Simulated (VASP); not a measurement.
# Run report: BaTiO3, geometry relaxation (part 3 of 3)

BaTiO3 (R3m, 5 atoms in the cell); Kohn-Sham DFT of a periodic cell, r2SCAN, VASP PAW PBE potentials, recommended, no spin polarisation (VASP 6.6.1); cutoff 600 eV, 9×9×7 k-mesh, Gaussian smearing of 0.03 eV. The structure derives from an entry of the Crystallography Open Database.

Geometry of the input (Å; fractional positions):
```
2.7903  1.6110  2.2889
-2.7903  1.6110  2.2889
0.0000  -3.2219  2.2889
Ba 0.9975  0.9975  0.9975
Ti 0.4843  0.4843  0.4843
O  0.5093  0.5093  0.0188
O  0.0188  0.5093  0.5093
O  0.5093  0.0188  0.5093
```

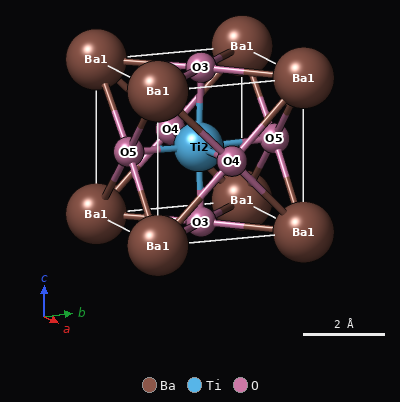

Figure 1. The geometry at step 5 of the log (ball-and-stick view of the cell of the calculation, seen slightly off an axis; atoms are numbered from 1 in the order of the input).

Parts of OUTCAR, continued
```
 -----------------------------------------------------------------------------
  energy-cutoff  :      600.00
  volume of cell :       61.73
      direct lattice vectors                 reciprocal lattice vectors
     2.794320405  1.613301638  2.282315817     0.178934384  0.103307815  0.146050486
    -2.794320405  1.613301638  2.282315817    -0.178934384  0.103307815  0.146050486
     0.000000000 -3.226603276  2.282315817     0.000000000 -0.206615629  0.146050486

 POSITION                                       TOTAL-FORCE (eV/Angst)
 -----------------------------------------------------------------------------------
      0.00000      0.00000      0.01044        -0.000000     -0.000000     -0.004276
      0.00000      0.00000      3.38989         0.000000      0.000000      0.018973
      0.00000      1.60406      2.33385        -0.000000      0.000274     -0.004899
     -1.38915     -0.80203      2.33385        -0.000237     -0.000137     -0.004899
      1.38915     -0.80203      2.33385         0.000237     -0.000137     -0.004899
 -----------------------------------------------------------------------------------
    total drift:                                0.000000      0.000002      0.001753

  FREE ENERGIE OF THE ION-ELECTRON SYSTEM (eV)
  ---------------------------------------------------
  free  energy   TOTEN  =       -74.1742536740 eV

  energy  without entropy=      -74.1742536740  energy(sigma->0) =      -74.17425367

--------------------------------------- Ionic step        9  -------------------------------------------

 number of electron      40.0000017 magnetization

------------------------ aborting loop because EDIFF is reached ----------------------------------------

  FORCE on cell =-STRESS in cart. coord.  units (eV):
  Direction    XX          YY          ZZ          XY          YZ          ZX
  --------------------------------------------------------------------------------------
  -------------------------------------------------------------------------------------
  Total        3.4051795      3.4051795      3.4101639      0.0000000      0.0000000      0.0000000
  in kB       88.3754874     88.3754874     88.5048506      0.0000000      0.0000000      0.0000000
  external PRESSURE =      88.4186085 kB  Pullay stress =       0.0000000 kB

 VOLUME and BASIS-vectors are now :
 -----------------------------------------------------------------------------
  energy-cutoff  :      600.00
  volume of cell :       61.73
      direct lattice vectors                 reciprocal lattice vectors
     2.794029351  1.613133598  2.282791339     0.178953023  0.103318576  0.146020062
    -2.794029351  1.613133598  2.282791339    -0.178953023  0.103318576  0.146020062
     0.000000000 -3.226267196  2.282791339     0.000000000 -0.206637153  0.146020062

 POSITION                                       TOTAL-FORCE (eV/Angst)
 -----------------------------------------------------------------------------------
      0.00000      0.00000      0.01065        -0.000000     -0.000000     -0.002076
      0.00000      0.00000      3.39208        -0.000000      0.000000      0.015437
      0.00000      1.60485      2.33377        -0.000000     -0.012311     -0.004454
     -1.38984     -0.80243      2.33377         0.010662      0.006156     -0.004454
      1.38984     -0.80243      2.33377        -0.010662      0.006156     -0.004454
 -----------------------------------------------------------------------------------
    total drift:                                0.000000      0.000002      0.001947

  FREE ENERGIE OF THE ION-ELECTRON SYSTEM (eV)
  ---------------------------------------------------
  free  energy   TOTEN  =       -74.1742727612 eV

  energy  without entropy=      -74.1742727612  energy(sigma->0) =      -74.17427276

--------------------------------------- Ionic step       10  -------------------------------------------

 number of electron      40.0000017 magnetization

 Free energy of the ion-electron system (eV)
  ---------------------------------------------------
  ext. energy  EPLUGINS =         0.00000000
  ---------------------------------------------------
  free energy    TOTEN  =       -74.17430653 eV

  energy without entropy =      -74.17430653  energy(sigma->0) =      -74.17430653

 E-fermi :   3.9521     XC(G=0): -12.1328     alpha+bet :-15.1034

 val. band max:        3.7682784653   @ k =   0.4444   0.4444   0.4286
 cond. band min:       6.1713256442   @ k =   0.0000   0.0000   0.0000
 fundamental gap:      2.4030471789
 Fermi energy:         3.9521390874

 k-point     1 :       0.0000    0.0000    0.0000
  band No.  band energies     occupation
      1     -54.8145      2.00000
      2     -30.0054      2.00000
      3     -30.0054      2.00000
      4     -30.0044      2.00000
      5     -21.5689      2.00000
      6     -14.1120      2.00000
      7     -13.5103      2.00000
      8     -13.5103      2.00000
      9      -6.3227      2.00000
     10      -6.3227      2.00000
     11      -6.3223      2.00000
     12       1.4877      2.00000
     13       1.4888      2.00000
     14       1.4888      2.00000
     15       2.5841      2.00000
     16       2.5841      2.00000
     17       2.6333      2.00000
     18       3.6071      2.00000
     19       3.6429      2.00000
     20       3.6429      2.00000
     21       6.1713      0.00000
     22       6.1713      0.00000
     23       6.2109      0.00000
     24       8.3867      0.00000

 k-point     2 :       0.1111    0.0000    0.0000
  band No.  band energies     occupation
      1     -54.8143      2.00000
      2     -30.0134      2.00000
      3     -30.0051      2.00000
      4     -30.0044      2.00000
      5     -21.5507      2.00000
      6     -14.1224      2.00000
      7     -13.5058      2.00000
      8     -13.4954      2.00000
      9      -6.3007      2.00000
     10      -6.3003      2.00000
     11      -6.2667      2.00000
     12       1.2585      2.00000
     13       1.4499      2.00000
     14       1.4515      2.00000
     15       2.4286      2.00000
     16       2.4452      2.00000
     17       2.5363      2.00000
     18       3.3049      2.00000
     19       3.5544      2.00000
     20       3.5625      2.00000
     21       6.1990      0.00000
     22       6.4193      0.00000
     23       6.4209      0.00000
     24       8.3885      0.00000

 k-point     3 :       0.2222   -0.0000    0.0000
  band No.  band energies     occupation
      1     -54.8139      2.00000
      2     -30.0344      2.00000
      3     -30.0044      2.00000
      4     -30.0037      2.00000
      5     -21.5041      2.00000
      6     -14.1925      2.00000
      7     -13.4945      2.00000
      8     -13.4073      2.00000
      9      -6.2436      2.00000
     10      -6.2429      2.00000
     11      -6.1260      2.00000
     12       0.6869      2.00000
     13       1.3168      2.00000
     14       1.3206      2.00000
     15       2.1441      2.00000
     16       2.1788      2.00000
     17       2.2902      2.00000
     18       2.7228      2.00000
     19       3.3515      2.00000
     20       3.3614      2.00000
     21       6.2466      0.00000
     22       6.9580      0.00000
     23       6.9793      0.00000
     24       8.3913      0.00000

 k-point     4 :       0.3333    0.0000   -0.0000
  band No.  band energies     occupation
      1     -54.8135      2.00000
      2     -30.0582      2.00000
      3     -30.0035      2.00000
      4     -30.0029      2.00000
      5     -21.4499      2.00000
      6     -14.3153      2.00000
      7     -13.4816      2.00000
      8     -13.2519      2.00000
      9      -6.1764      2.00000
     10      -6.1751      2.00000
     11      -5.9666      2.00000
     12       0.0569      2.00000
     13       1.1076      2.00000
     14       1.1124      2.00000
     15       1.9049      2.00000
     16       1.9711      2.00000
     17       2.0756      2.00000
     18       2.2265      2.00000
     19       3.1500      2.00000
     20       3.1718      2.00000
     21       6.3020      0.00000
     22       7.5283      0.00000
     23       7.5519      0.00000
     24       8.3922      0.00000

 k-point     5 :       0.4444   -0.0000    0.0000
  band No.  band energies     occupation
      1     -54.8131      2.00000
      2     -30.0736      2.00000
      3     -30.0030      2.00000
      4     -30.0023      2.00000
      5     -21.4137      2.00000
      6     -14.4065      2.00000
      7     -13.4731      2.00000
      8     -13.1321      2.00000
      9      -6.1309      2.00000
     10      -6.1292      2.00000
     11      -5.8627      2.00000
     12      -0.3416      2.00000
     13       0.9497      2.00000
     14       0.9543      2.00000
     15       1.7571      2.00000
     16       1.8003      2.00000
     17       1.9855      2.00000
     18       2.0296      2.00000
     19       3.0314      2.00000
     20       3.0592      2.00000
     21       6.3394      0.00000
     22       7.8858      0.00000
     23       7.9085      0.00000
     24       8.3899      0.00000

 [... the levels of 18 k-points are left out ...]

 k-point    24 :       0.4444    0.4444    0.0000
  band No.  band energies     occupation
      1     -54.8118      2.00000
      2     -30.0697      2.00000
      3     -30.0691      2.00000
      4     -30.0003      2.00000
      5     -21.3179      2.00000
      6     -13.8709      2.00000
      7     -13.3796      2.00000
      8     -13.3599      2.00000
      9      -6.3629      2.00000
     10      -6.3293      2.00000
     11      -5.8921      2.00000
     12      -0.5986      2.00000
     13      -0.3267      2.00000
     14      -0.2316      2.00000
     15       1.0043      2.00000
     16       1.0281      2.00000
     17       2.1182      2.00000
     18       2.8533      2.00000
     19       2.9445      2.00000
     20       3.6864      2.00000
     21       7.9082      0.00000
     22       7.9196      0.00000
     23       8.3499      0.00000
     24       9.2922      0.00000

 [... further k-points ...]

------------------------ aborting loop because EDIFF is reached ----------------------------------------

  FORCE on cell =-STRESS in cart. coord.  units (eV):
  Direction    XX          YY          ZZ          XY          YZ          ZX
  --------------------------------------------------------------------------------------
  -------------------------------------------------------------------------------------
  Total        3.4077424      3.4077424      3.3793340     -0.0000000      0.0000000      0.0000000
  in kB       88.4420043     88.4420043     87.7047144     -0.0000000      0.0000000      0.0000000
  external PRESSURE =      88.1962410 kB  Pullay stress =       0.0000000 kB

 VOLUME and BASIS-vectors are now :
 -----------------------------------------------------------------------------
  energy-cutoff  :      600.00
  volume of cell :       61.73
      direct lattice vectors                 reciprocal lattice vectors
     2.793807091  1.613005276  2.283154565     0.178967260  0.103326796  0.145996832
    -2.793807091  1.613005276  2.283154565    -0.178967260  0.103326796  0.145996832
     0.000000000 -3.226010552  2.283154565     0.000000000 -0.206653591  0.145996832

 POSITION                                       TOTAL-FORCE (eV/Angst)
 -----------------------------------------------------------------------------------
      0.00000      0.00000      0.01062        -0.000000      0.000000      0.002906
      0.00000      0.00000      3.39452        -0.000000      0.000000      0.005844
      0.00000      1.60437      2.33352        -0.000000     -0.004222     -0.002917
     -1.38942     -0.80218      2.33352         0.003656      0.002111     -0.002917
      1.38942     -0.80218      2.33352        -0.003656      0.002111     -0.002917
 -----------------------------------------------------------------------------------
    total drift:                               -0.000000      0.000002      0.002738

  FREE ENERGIE OF THE ION-ELECTRON SYSTEM (eV)
  ---------------------------------------------------
  free  energy   TOTEN  =       -74.1743065266 eV

  energy  without entropy=      -74.1743065266  energy(sigma->0) =      -74.17430653

 reached required accuracy - stopping structural energy minimisation
```

CONTCAR
```
BaTiO3
   1.00000000000000
     2.7938070913152733    1.6130052762947100    2.2831545652891010
    -2.7938070913152733    1.6130052762947100    2.2831545652891010
     0.0000000000000000   -3.2260105524424274    2.2831545652560248
  Ba              Ti              O
     1     1     3
Direct
     0.0015502325757426    0.0015502325757426    0.0015502325757481
     0.4955891000785886    0.4955891000785886    0.4955891000785997
     0.5064611750666779    0.5064611750666779    0.0091383172123037
     0.0091383172123098    0.5064611750666791    0.5064611750666732
     0.5064611750666791    0.0091383172123098    0.5064611750666732

  0.00000000E+00  0.00000000E+00  0.00000000E+00
  0.00000000E+00  0.00000000E+00  0.00000000E+00
  0.00000000E+00  0.00000000E+00  0.00000000E+00
  0.00000000E+00  0.00000000E+00  0.00000000E+00
  0.00000000E+00  0.00000000E+00  0.00000000E+00
```

Trajectory as extended XYZ (Å, eV, eV/Å), 10 frames, from step=0 to step=9
```
5
Lattice="2.7903 1.6110 2.2889 -2.7903 1.6110 2.2889 0.0000 -3.2219 2.2889" Properties=species:S:1:pos:R:3:forces:R:3 step=0 energy=-74.13107
Ba    0.0000    0.0000    6.8500    0.0000   0.0000   0.0571
Ti    0.0000    0.0000    3.3257    0.0000   0.0000   0.7180
O     0.0000    1.5803    2.3744    0.0000   0.4538  -0.2584
O    -1.3686   -0.7901    2.3744   -0.3930  -0.2269  -0.2584
O     1.3686   -0.7901    2.3744    0.3930  -0.2269  -0.2584
5
Lattice="2.7931 1.6126 2.2844 -2.7931 1.6126 2.2844 0.0000 -3.2252 2.2844" Properties=species:S:1:pos:R:3:forces:R:3 step=1 energy=-74.16571
Ba    0.0000    0.0000    6.8390    0.0000   0.0000   0.1393
Ti    0.0000    0.0000    3.3537    0.0000   0.0000   0.1991
O     0.0000    1.6038    2.3572    0.0000  -0.0312  -0.1128
O    -1.3889   -0.8019    2.3572    0.0270   0.0156  -0.1128
O     1.3889   -0.8019    2.3572   -0.0270   0.0156  -0.1128
5
Lattice="2.7938 1.6130 2.2832 -2.7938 1.6130 2.2832 0.0000 -3.2260 2.2832" Properties=species:S:1:pos:R:3:forces:R:3 step=2 energy=-74.16680
Ba    0.0000    0.0000    6.8362    0.0000   0.0000   0.1594
Ti    0.0000    0.0000    3.3607    0.0000   0.0000   0.1256
O     0.0000    1.6097    2.3529    0.0000  -0.1273  -0.0950
O    -1.3941   -0.8049    2.3529    0.1103   0.0637  -0.0950
O     1.3941   -0.8049    2.3529   -0.1103   0.0637  -0.0950
5
Lattice="2.7925 1.6122 2.2853 -2.7925 1.6122 2.2853 0.0000 -3.2245 2.2853" Properties=species:S:1:pos:R:3:forces:R:3 step=3 energy=-74.17142
Ba    0.0000    0.0000    6.8509    0.0000   0.0000   0.0964
Ti    0.0000    0.0000    3.3737    0.0000   0.0000   0.0771
O     0.0000    1.6047    2.3490    0.0000  -0.0490  -0.0578
O    -1.3897   -0.8024    2.3490    0.0424   0.0245  -0.0578
O     1.3897   -0.8024    2.3490   -0.0424   0.0245  -0.0578
5
Lattice="2.7910 1.6114 2.2878 -2.7910 1.6114 2.2878 0.0000 -3.2227 2.2878" Properties=species:S:1:pos:R:3:forces:R:3 step=4 energy=-74.17325
Ba    0.0000    0.0000    0.0048    0.0000   0.0000   0.0256
Ti    0.0000    0.0000    3.3889    0.0000   0.0000   0.0307
O     0.0000    1.5988    2.3444    0.0000   0.0449  -0.0188
O    -1.3846   -0.7994    2.3444   -0.0389  -0.0225  -0.0188
O     1.3846   -0.7994    2.3444    0.0389  -0.0225  -0.0188
5
Lattice="2.7944 1.6134 2.2821 -2.7944 1.6134 2.2821 0.0000 -3.2267 2.2821" Properties=species:S:1:pos:R:3:forces:R:3 step=5 energy=-74.17406
Ba    0.0000    0.0000    0.0094    0.0000   0.0000  -0.0047
Ti    0.0000    0.0000    3.3860    0.0000   0.0000   0.0272
O     0.0000    1.6021    2.3352    0.0000   0.0271  -0.0075
O    -1.3874   -0.8010    2.3352   -0.0235  -0.0136  -0.0075
O     1.3874   -0.8010    2.3352    0.0235  -0.0136  -0.0075
5
Lattice="2.7949 1.6136 2.2814 -2.7949 1.6136 2.2814 0.0000 -3.2273 2.2814" Properties=species:S:1:pos:R:3:forces:R:3 step=6 energy=-74.17407
Ba    0.0000    0.0000    0.0100    0.0000   0.0000  -0.0088
Ti    0.0000    0.0000    3.3856    0.0000   0.0000   0.0272
O     0.0000    1.6025    2.3340    0.0000   0.0249  -0.0061
O    -1.3878   -0.8013    2.3340   -0.0216  -0.0125  -0.0061
O     1.3878   -0.8013    2.3340    0.0216  -0.0125  -0.0061
5
Lattice="2.7943 1.6133 2.2823 -2.7943 1.6133 2.2823 0.0000 -3.2266 2.2823" Properties=species:S:1:pos:R:3:forces:R:3 step=7 energy=-74.17425
Ba    0.0000    0.0000    0.0104    0.0000   0.0000  -0.0043
Ti    0.0000    0.0000    3.3899    0.0000   0.0000   0.0190
O     0.0000    1.6041    2.3338    0.0000   0.0003  -0.0049
O    -1.3892   -0.8020    2.3338   -0.0002  -0.0001  -0.0049
O     1.3892   -0.8020    2.3338    0.0002  -0.0001  -0.0049
5
Lattice="2.7940 1.6131 2.2828 -2.7940 1.6131 2.2828 0.0000 -3.2263 2.2828" Properties=species:S:1:pos:R:3:forces:R:3 step=8 energy=-74.17427
Ba    0.0000    0.0000    0.0107    0.0000   0.0000  -0.0021
Ti    0.0000    0.0000    3.3921    0.0000   0.0000   0.0154
O     0.0000    1.6049    2.3338    0.0000  -0.0123  -0.0045
O    -1.3898   -0.8024    2.3338    0.0107   0.0062  -0.0045
O     1.3898   -0.8024    2.3338   -0.0107   0.0062  -0.0045
5
Lattice="2.7938 1.6130 2.2832 -2.7938 1.6130 2.2832 0.0000 -3.2260 2.2832" Properties=species:S:1:pos:R:3:forces:R:3 step=9 energy=-74.17431
Ba    0.0000    0.0000    0.0106    0.0000   0.0000   0.0029
Ti    0.0000    0.0000    3.3945    0.0000   0.0000   0.0058
O     0.0000    1.6044    2.3335    0.0000  -0.0042  -0.0029
O    -1.3894   -0.8022    2.3335    0.0037   0.0021  -0.0029
O     1.3894   -0.8022    2.3335   -0.0037   0.0021  -0.0029
```

Key numbers

- outcome: converged
- space group (tolerance 0.01 Å): R3m (160)
- electrons treated: 40
- free energy: −74.1743 eV
- gap on the k-point mesh: 2.40 eV
- pressure: 8.82 GPa
- final volume: 61.73 Å³
- largest force (length of the vector) at the end: 0.006 eV/Å
- final cell: a = 3.952 Å, b = 3.952 Å, c = 3.952 Å, α = 89.97°, β = 89.97°, γ = 89.97°
- wall time: 14 min (CPU time 28 min)
- peak memory: 0.43 GiB

Notes

The cell is under a pressure of 8.8 GPa at this level, so it is not at its volume of zero pressure.

Hardware used: 2 MPI ranks of Intel Xeon 6975P-C (Granite Rapids). The host was shared with other jobs.
